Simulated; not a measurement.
**Geometry relaxation, with input and output: TiAl₃**

System: TiAl₃ (I4/mmm, 4 atoms in the cell).
Method: DFT PBE, scalar-relativistic, plane waves, PAW, no spin polarisation.

The structure derives from a Materials Project entry. It belongs to a series of runs on one base structure; here: volume × 1.10, shape and atoms relaxed. Figures and captions count atoms from 1; the log counts them from 0 in places.

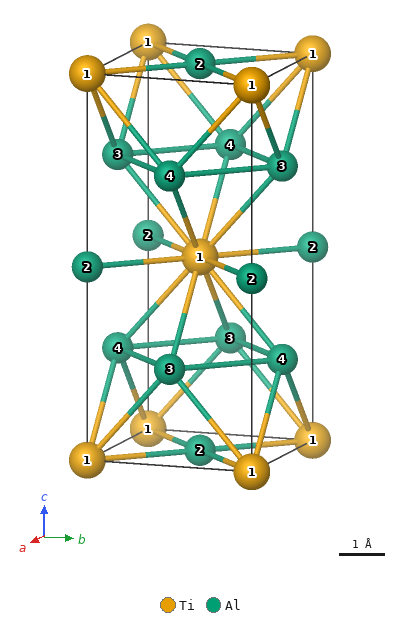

**Figure 1.** The starting structure (ball-and-stick view of the cell 2 times as large as that of the calculation, set on its symmetry axes, seen slightly off an axis; atoms are numbered from 1 in the order of the input).

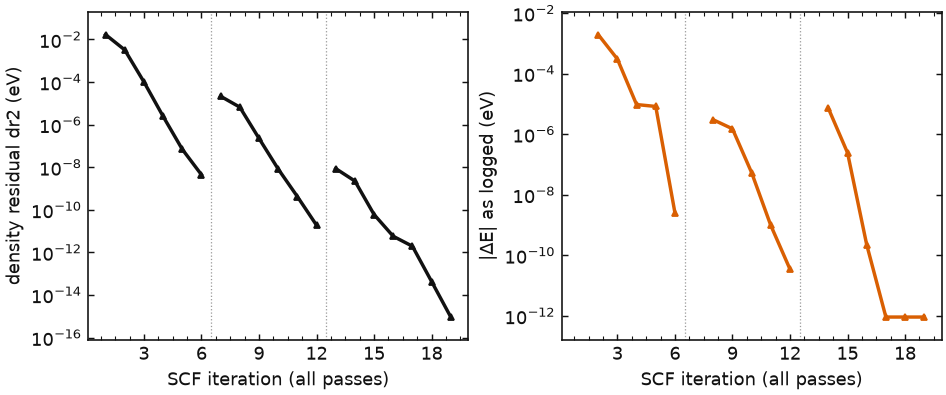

**Figure 2.** Convergence of the self-consistent field: density residual dr2 and size of the energy change against the SCF iteration. The dotted lines part the SCF passes of the relaxation: geometry steps, rejected trials and re-solves on a re-selected basis. The passes take 6, 6 and 7 iterations.

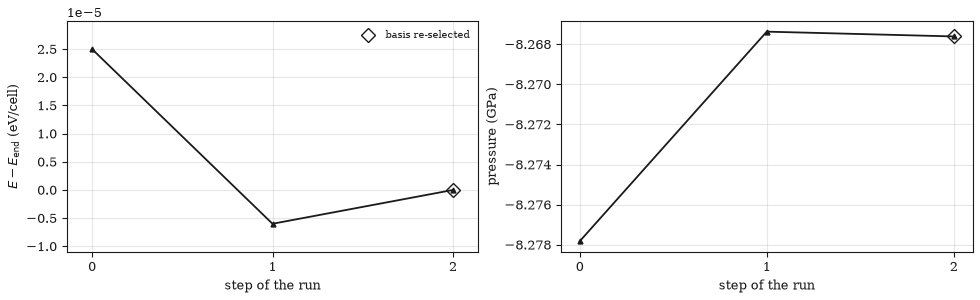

**Figure 3.** Progress of the relaxation, step by step (the first geometry is step 0 here and step 1 in the log). Over 1 geometry step the energy falls by next to nothing (0.0 meV per cell of the calculation). All forces vanish by symmetry, so only the cell relaxes. Pressure: −8.28 GPa at the start and −8.27 GPa at the end. No atom moves by more than 0.005 Å relative to the cell. The space group stays I4/mmm (No. 139). A last SCF at the same geometry on a re-selected plane-wave basis shifts the energy by +0.0 meV per cell of the calculation. (Atoms are counted from 1 in the order of the input.)

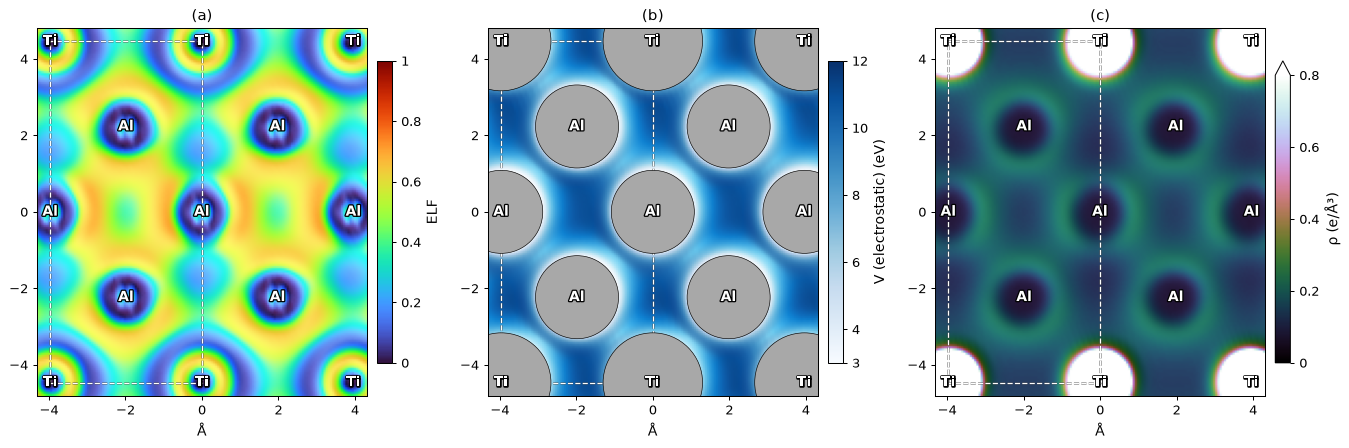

**Figure 4.** (a) ELF; (b) electrostatic potential energy of an electron; (c) valence pseudo-density on the (010) plane of the conventional cell. Grey discs, where drawn, cover atomic cores. The section cuts through Ti and Al sites. Away from the nuclei the density in this plane falls to 0.1 e/Å³ at its lowest. The strong features right at Ti lie inside the PAW spheres (semicore, d or f shells) and say nothing about bonding. Outside the cores the potential energy rises away from the atoms and is highest about 2.0 Å from the nearest atoms; outside the discs it spans about 8 eV, and its zero is arbitrary. The plotted fields are those of the smooth pseudo-waves, so they aren't physical inside the PAW spheres.

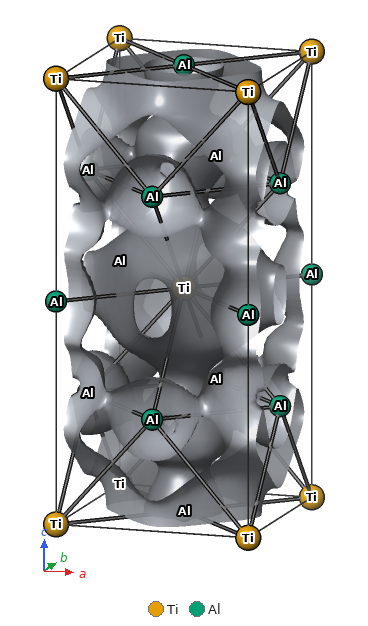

**Figure 5.** Isosurface of the ELF at 0.5 (grey), seen slightly off an axis. Only the valence region is drawn (cores and ρ < 0.01 e/Å³ removed). Sticks mark near contacts. The outline is the cell set on symmetry axes. Profiles from the grid: Ti–Al (2.80 Å): the ELF is about 0.40 at the midpoint (nearly free electrons, as in a simple metal). Al–Al (2.80 Å): the ELF peaks at about 0.70 between the atoms.

The input and output of the run follow.

Input
```yaml
crystal:
  lattice:
    - [-1.9834726406, 1.9834726406, 4.4562557354]
    - [1.9834726406, -1.9834726406, 4.4562557354]
    - [1.9834726406, 1.9834726406, -4.4562557354]
  atoms:
    - { symbol: Ti, position: [0.0, 0.0, 0.0] }
    - { symbol: Al, position: [0.5, 0.5, 0.0] }
    - { symbol: Al, position: [0.75, 0.25, 0.5] }
    - { symbol: Al, position: [0.25, 0.75, 0.5] }
basis:
  ecutwfc: 420
kpoints:
  mp_grid: { grid: [16, 16, 16] }
hamiltonian:
  xc: pbe
scf:
  occupations: { method: gaussian, width: 0.1 }
output:
  forces: true
  stress: true
  eigenvalues: true
  write_density: true
  write_potential: true
  elf: true
  volumetric_format: npy
relax:
  adjacent_minimum: "off"
  f_tol: 0.01
  max_steps: 30
  cell: { stress_tol: 0.1, fix: [volume] }
```

Launch command:
```bash
dft run input.yaml --threads 1 --pin off --max-ram 2560MiB --backend cpu --events-out ev --progress --plain --runs-dir out
```

Log
```
Engine: dft, aarch64-unknown-linux-gnu
Pseudopotentials: kind: paw
Pseudopotential: Ti, paw, valence charge 12, recommended cutoff 420 eV (normal), Ti.paw
Pseudopotential: Al, paw, valence charge 3, recommended cutoff 420 eV (normal), Al.paw
Functional definition: PBE
  parameter kappa = 0.804
  parameter beta = 0.06672455060314922
  exchange = pbe_x(kappa = kappa, mu = beta*pi^2/3)
  correlation = pbe_c(beta = beta)
Crystal: 4 atoms, lattice volume = 70.127 Å³
Basis set: ecut = 420 eV, 1371 PW (Γ), exchange–correlation on 72×72×72 points (8 copies of the dense FFT grid, shifted against one another)
Bands: 15, of which v1, the nominal top of the filled ones, is band 11 counted from 1 (10 counted from 0)
Symmetry: 16 space group operations
Space group: I4/mmm (ITA 139), of the structure as read, at distance tolerance 4.1e-5 Å
k-points: 349 of 4096
Non-local potential: Ti, projectors of the file, l = 0: 3, l = 1: 2, l = 2: 3, l = 3: 1
Non-local potential: Al, projectors of the file, l = 0: 2, l = 1: 2, l = 2: 1
PAW form: soft (Blöchl's): semilocal exchange-correlation on the pseudo side does not see the compensation charge
PAW one-centre angular grid: Ti, 590 points (default); XC on 64 Gauss nodes
PAW one-centre angular grid: Al, 110 points (default); XC on 64 Gauss nodes
Initial density: superposition of atomic densities (neutral atoms: chi_scale 0, normalization atom), corrected by the library's trained network
Initial wavefunctions: pseudopotential atomic-orbital guess
Functional: x = pbe(κ = 0.804, μ = 0.2195149727645171), c = pbe(β = 0.06672455060314922)
SCF iter   1: F=—  HF=-4113.589210 eV  |F-HF|=—  |Δ(HF+E_count)|=         —  Δρ=4.16e-3  dr2=1.70e-2  ethr=1.77e-3  ⟨swp⟩=5.5  Hψ=30194  notcnv=0
preconditioner: auto → Kerker (q_TF=auto, 2.232 Å⁻¹)  [metal: Δε(μ)=0.001 eV  Ē_g=5.106 eV  σ=0.100 eV  W_gap=0.01  n_scr=10 (ndim 8)  ℏωp=16.0 eV  f_vac=0.000  D(μ)=1.88/eV (n_scr^D=10)]
SCF iter   2: F=—  HF=-4113.587273 eV  |F-HF|=—  |Δ(HF+E_count)|=   1.94e-3  Δρ=1.91e-3  dr2=3.24e-3  ethr=8.08e-5  ⟨swp⟩=1.0  Hψ=8028  notcnv=0
SCF iter   3: F=—  HF=-4113.586971 eV  |F-HF|=—  |Δ(HF+E_count)|=   3.02e-4  Δρ=4.11e-4  dr2=1.02e-4  ethr=1.54e-5  ⟨swp⟩=2.0  Hψ=5911  notcnv=0
SCF iter   4: F=—  HF=-4113.586962 eV  |F-HF|=—  |Δ(HF+E_count)|=   9.48e-6  Δρ=5.51e-5  dr2=2.46e-6  ethr=4.85e-7  ⟨swp⟩=1.6  Hψ=6361  notcnv=0
SCF iter   5: F=—  HF=-4113.586970 eV  |F-HF|=—  |Δ(HF+E_count)|=   8.22e-6  Δρ=1.16e-5  dr2=6.96e-8  ethr=1.17e-8  ⟨swp⟩=2.0  Hψ=7379  notcnv=0
SCF iter   6: F=-4113.586970 eV  HF=-4113.586970 eV  |F-HF|=2.60e-9  |Δ(HF+E_count)|=   2.54e-9  Δρ=2.27e-6  dr2=4.44e-9  ethr=3.31e-10  ⟨swp⟩=5.4  Hψ=28285  notcnv=0
SCF 1 converged in 6 iterations: F = -4113.586970 eV  dr2 = 4.44e-9
  greatest PAW one-centre occupation: 0.999 electrons in one spin orbital (limit 2), on the Ti atom at site 0 (counted from 0), in its partial waves of l = 0
relax step   1: F+E_penalty+E_count = -4113.58697002 eV  Δ(F+E_penalty+E_count) = +0.000e0 eV  max|allowed force component| = 8.674e-19 eV/Å  Δτ_max = 0.0000 Å  P = -8.278 GPa  Ω = 70.127 Å³  fix = [volume]  reactions: volume -8.278 GPa  (6 SCF iters, dr2 threshold 1.00e-7 eV, accepted)
Initial density: handed on by an earlier stage of this run
Initial wavefunctions: those handed on with the density
iter 1 solved again at ethr=7.10e-8 eV; its pass at ethr=3.10e-3 eV (dr2=1.49e-5 eV) is discarded
SCF iter   1: F=—  HF=-4113.586999 eV  |F-HF|=—  |Δ(HF+E_count)|=         —  Δρ=1.52e-4  dr2=2.15e-5  ethr=7.10e-8  ⟨swp⟩=2.0  Hψ=31584  notcnv=0
preconditioner: auto → Kerker (q_TF=auto, 2.232 Å⁻¹)  [metal: Δε(μ)=0.004 eV  Ē_g=5.079 eV  σ=0.100 eV  W_gap=0.02  n_scr=10 (ndim 8)  ℏωp=16.0 eV  f_vac=0.000  D(μ)=1.89/eV (n_scr^D=10)]
SCF iter   2: F=—  HF=-4113.587002 eV  |F-HF|=—  |Δ(HF+E_count)|=   2.98e-6  Δρ=8.21e-5  dr2=6.63e-6  ethr=7.10e-8  ⟨swp⟩=1.0  Hψ=5263  notcnv=0
SCF iter   3: F=—  HF=-4113.587001 eV  |F-HF|=—  |Δ(HF+E_count)|=   1.50e-6  Δρ=1.27e-5  dr2=2.27e-7  ethr=3.16e-8  ⟨swp⟩=2.6  Hψ=7410  notcnv=0
iter 4 did not close the SCF: its close was put off for the readings that it lacked (scf_convergence_deferred on its scf_iter line)
SCF iter   4: F=-4113.587001 eV  HF=-4113.587001 eV  |F-HF|=5.17e-9  |Δ(HF+E_count)|=   5.34e-8  Δρ=3.43e-6  dr2=8.25e-9  ethr=1.08e-9  ⟨swp⟩=2.1  Hψ=6956  notcnv=0
iter 5 did not close the SCF: its close was put off for the readings that it lacked (scf_convergence_deferred on its scf_iter line)
SCF iter   5: F=-4113.587001 eV  HF=-4113.587001 eV  |F-HF|=1.37e-10  |Δ(HF+E_count)|=  9.63e-10  Δρ=9.40e-7  dr2=4.20e-10  ethr=3.93e-11  ⟨swp⟩=2.6  Hψ=8180  notcnv=0
SCF iter   6: F=-4113.587001 eV  HF=-4113.587001 eV  |F-HF|=1.82e-12  |Δ(HF+E_count)|=  3.46e-11  Δρ=1.76e-7  dr2=1.89e-11  ethr=2.00e-12  ⟨swp⟩=3.1  Hψ=21734  notcnv=0
SCF 2 converged in 6 iterations: F = -4113.587001 eV  dr2 = 1.89e-11
relax step   2: F+E_penalty+E_count = -4113.58700070 eV  Δ(F+E_penalty+E_count) = -3.067e-5 eV  max|allowed force component| = 9.541e-18 eV/Å  Δτ_max = 0.0000 Å  P = -8.267 GPa  Ω = 70.127 Å³  energy of the carried Pulay correction = +4.276e-6 eV  fix = [volume]  reactions: volume -8.267 GPa  (6 SCF iters, accepted)
Initial wavefunctions: pseudopotential atomic-orbital guess (no wavefunctions were taken with the density)
iter 1 solved again at ethr=7.04e-8 eV; its pass at ethr=3.10e-3 eV (dr2=1.48e-5 eV) is discarded
SCF iter   1: F=—  HF=-4113.586988 eV  |F-HF|=—  |Δ(HF+E_count)|=         —  Δρ=2.41e-5  dr2=8.64e-9  ethr=7.04e-8  ⟨swp⟩=2.8  Hψ=43297  notcnv=0
SCF iter   2: F=—  HF=-4113.586995 eV  |F-HF|=—  |Δ(HF+E_count)|=   7.14e-6  Δρ=1.22e-5  dr2=2.24e-9  ethr=4.11e-11  ⟨swp⟩=2.0  Hψ=7528  notcnv=0
iter 3 did not close the SCF: its close was put off for the readings that it lacked (scf_convergence_deferred on its scf_iter line)
SCF iter   3: F=-4113.586995 eV  HF=-4113.586995 eV  |F-HF|=1.82e-10  |Δ(HF+E_count)|=   2.42e-7  Δρ=4.40e-7  dr2=5.99e-11  ethr=1.07e-11  ⟨swp⟩=1.0  Hψ=5235  notcnv=0
iter 4 did not close the SCF: its close was put off for the readings that it lacked (scf_convergence_deferred on its scf_iter line)
SCF iter   4: F=-4113.586995 eV  HF=-4113.586995 eV  |F-HF|=9.09e-13  |Δ(HF+E_count)|=  2.23e-10  Δρ=8.55e-8  dr2=5.69e-12  ethr=1.00e-12  ⟨swp⟩=1.0  Hψ=5237  notcnv=0
iter 5 did not close the SCF: its close was put off for the readings that it lacked (scf_convergence_deferred on its scf_iter line)
SCF iter   5: F=-4113.586995 eV  HF=-4113.586995 eV  |F-HF|=9.09e-13  |Δ(HF+E_count)|=  9.09e-13  Δρ=4.30e-8  dr2=1.94e-12  ethr=1.00e-12  ⟨swp⟩=1.0  Hψ=5235  notcnv=0
iter 6 did not close the SCF: its close was put off for the readings that it lacked (scf_convergence_deferred on its scf_iter line)
SCF iter   6: F=-4113.586995 eV  HF=-4113.586995 eV  |F-HF|=9.09e-13  |Δ(HF+E_count)|=  9.09e-13  Δρ=6.73e-9  dr2=4.27e-14  ethr=1.00e-12  ⟨swp⟩=1.0  Hψ=5235  notcnv=0
SCF iter   7: F=-4113.586995 eV  HF=-4113.586995 eV  |F-HF|=9.09e-13  |Δ(HF+E_count)|=  9.09e-13  Δρ=1.02e-9  dr2=9.15e-16  ethr=1.00e-12  ⟨swp⟩=2.4  Hψ=15721  notcnv=0
SCF 3 converged in 7 iterations: F = -4113.586995 eV  dr2 = 9.15e-16
relax step   3: F+E_penalty+E_count = -4113.58699502 eV  Δ(F+E_penalty+E_count) = +5.673e-6 eV  max|allowed force component| = 8.240e-18 eV/Å  Δτ_max = 0.0000 Å  P = -8.268 GPa  Ω = 70.127 Å³  fix = [volume]  reactions: volume -8.268 GPa  stress off target by 9.38e-2 GPa on what of the cell is left free  SCF on the basis re-selected at this cell (its energy is not comparable with the rows above)  (7 SCF iters)
basis re-selected at this cell: Δ(F+E_penalty+E_count) = +5.673e-6 eV, ΔP = -0.000 GPa vs the last step (what re-selecting the basis moved, of the pressure what is left beyond the Pulay correction that the steps carried, after the strain that the cell walked since its last selection, with what the two solves' SCF thresholds leave and, on support functions, any second-order correction that the steps lacked; it is no measure of the basis error at this ecutwfc). This SCF's stress stands 9.38e-2 GPa from its target on what of the cell is left free (relax.cell.stress_tol is 1.00e-1 GPa) and its largest allowed force component is 8.24e-18 eV/Å (relax.f_tol is 1.00e-2 eV/Å): within both
SCF converged after 7 iterations
Free energy (F): -4113.586995 eV
Harris-Foulkes:  -4113.586995 eV  (|F-HF|=9.09e-13)
Internal energy: -4113.577569 eV  (E = F + TS)
E sigma→0 (E₀):  -4113.582282 eV
Entropy (-TS):   -0.009426 eV (-2.357 meV/atom)
Fermi energy:    8.444287 eV
--- Per-component energies (eV) ---
  E_band       = -176.522180
  E_kinetic    = 336.546946
  E_local      = -1242.708671  (includes V_loc(G=0)·N_el)
  E_nonlocal   = 39.366817
  E_hartree    = 539.580869
  E_xc         = -215.120003
  E_vxc        = -206.790478  (∫ρ·V_xc dr)
  E_paw        = -2449.793917  (= ΣΔE_a)
  E_vpaw       = -182.098649  (= ΣTr[D̂ρ^β])
  E_aug_tail   = 0.000114  (compensation charges beyond the density's cutoff)
  E_ewald      = -1121.449724
  E_smearing   = -0.009426  (= −TS)
  E_closure    = 0.000000  (closes the sum)
  Σ components = -4113.586995   (vs F -4113.586995, Δ=0.00e0)
--- Forces (eV/Å), atoms counted from 1 ---
  atom   1  Ti     0.00000000     0.00000000    -0.00000000
  atom   2  Al     0.00000000     0.00000000     0.00000000
  atom   3  Al     0.00000000    -0.00000000     0.00000000
  atom   4  Al    -0.00000000    -0.00000000     0.00000000
  max |Σ_I F_I| component: 2.26e-17 eV/Å
--- Stress (GPa, compression-positive) ---
       -8.220725      -0.000000      -0.000000
       -0.000000      -8.220725      -0.000000
        0.000000       0.000000      -8.361380
  P = ⅓ Tr σ = -8.2676 GPa (-82.676 kbar)
--- Band table (eV; the first three rows and the last of 349) ---
  k-point 0: bands = ["-48.3006", "-24.5924", "-24.5924", "-24.5212", "-1.0892", "5.6155", "5.9477", "7.2541", "7.3433", "7.3433", "9.1812", "10.0017", "10.0017", "10.2225", "10.6685"]
  k-point 1: bands = ["-48.3005", "-24.5931", "-24.5930", "-24.5211", "-1.0138", "5.6783", "5.9231", "7.0636", "7.1578", "7.3146", "8.8329", "10.0814", "10.0934", "10.4555", "10.4885"]
  k-point 2: bands = ["-48.3004", "-24.5948", "-24.5945", "-24.5209", "-0.7889", "5.8419", "5.8539", "6.4733", "6.9225", "7.2519", "8.1308", "10.2107", "10.2257", "10.2439", "10.8810"]
  k-point 348: bands = ["-48.3005", "-24.5926", "-24.5926", "-24.5227", "0.3866", "1.2424", "6.6158", "7.5355", "7.5355", "8.2475", "9.0982", "9.0982", "9.2717", "11.3030", "12.2918"]
--- Relaxed structure (2 steps of the walk, 2 accepted, 1 SCFs on fresh bases) ---
  F+E_penalty+E_count = -4113.58699502 eV   max|allowed force component| = 8.240e-18 eV/Å   (the final SCF, on the basis selected at the relaxed cell)
  cell:  # Å, volume = 70.1266 Å³
    - [-1.9817955066134827, 1.9817955066134827, 4.463801317496061]
    - [1.9817955066134827, -1.9817955066134827, 4.463801317496061]
    - [1.9817955066134827, 1.9817955066134827, -4.463801317496061]
  atoms:
    - { symbol: Ti, position: [5.781613626071875e-36, 5.449732649754827e-36, 4.2670411240763295e-37] }
    - { symbol: Al, position: [0.5, 0.5, 6.231650833412521e-36] }
    - { symbol: Al, position: [0.75, 0.25000000000000006, 0.5] }
    - { symbol: Al, position: [0.25000000000000006, 0.75, 0.5] }
```

Trajectory as extended XYZ (Å, eV, eV/Å), 3 frames, from step=1 to step=3
```
4
Lattice="-1.9835 1.9835 4.4563 1.9835 -1.9835 4.4563 1.9835 1.9835 -4.4563" Properties=species:S:1:pos:R:3:forces:R:3 step=1 energy=-4113.58697 pressure_GPa=-8.28
Ti    0.0000    0.0000    0.0000    0.0000   0.0000   0.0000
Al    0.0000    0.0000    4.4563    0.0000   0.0000   0.0000
Al    0.0000    1.9835    2.2281    0.0000   0.0000   0.0000
Al    1.9835    0.0000    2.2281    0.0000   0.0000   0.0000
4
Lattice="-1.9818 1.9818 4.4638 1.9818 -1.9818 4.4638 1.9818 1.9818 -4.4638" Properties=species:S:1:pos:R:3:forces:R:3 step=2 energy=-4113.58700 pressure_GPa=-8.27
Ti    0.0000    0.0000    0.0000    0.0000   0.0000   0.0000
Al    0.0000    0.0000    4.4638    0.0000   0.0000   0.0000
Al    0.0000    1.9818    2.2319    0.0000   0.0000   0.0000
Al    1.9818    0.0000    2.2319    0.0000   0.0000   0.0000
4
Lattice="-1.9818 1.9818 4.4638 1.9818 -1.9818 4.4638 1.9818 1.9818 -4.4638" Properties=species:S:1:pos:R:3:forces:R:3 step=3 energy=-4113.58699 pressure_GPa=-8.27
Ti    0.0000    0.0000    0.0000    0.0000   0.0000   0.0000
Al    0.0000    0.0000    4.4638    0.0000   0.0000   0.0000
Al    0.0000    1.9818    2.2319    0.0000   0.0000   0.0000
Al    1.9818    0.0000    2.2319    0.0000   0.0000   0.0000
```

Summary

| quantity | value |
| --- | --- |
| outcome | converged |
| space group (tolerance 0.01 Å) | I4/mmm (139) |
| electrons treated | 21 |
| free energy | −4113.5870 eV |
| Fermi energy | 8.444 eV |
| gap on the k-point mesh | none (metallic) |
| pressure | −8.27 GPa |
| final volume | 70.13 Å³ |
| largest force (length of the vector) at the end | under 0.001 eV/Å |
| final cell | a = 5.271 Å, b = 5.271 Å, c = 5.271 Å, α = 135.83°, β = 135.83°, γ = 64.25° |
| hardware | 1 thread of Arm Neoverse V1, 24 GiB of memory available, shared host |
| wall time | 78 s |
| peak memory | 0.62 GiB |

The cell is under a tension of 8.3 GPa at this level, so it is not at its volume of zero pressure.
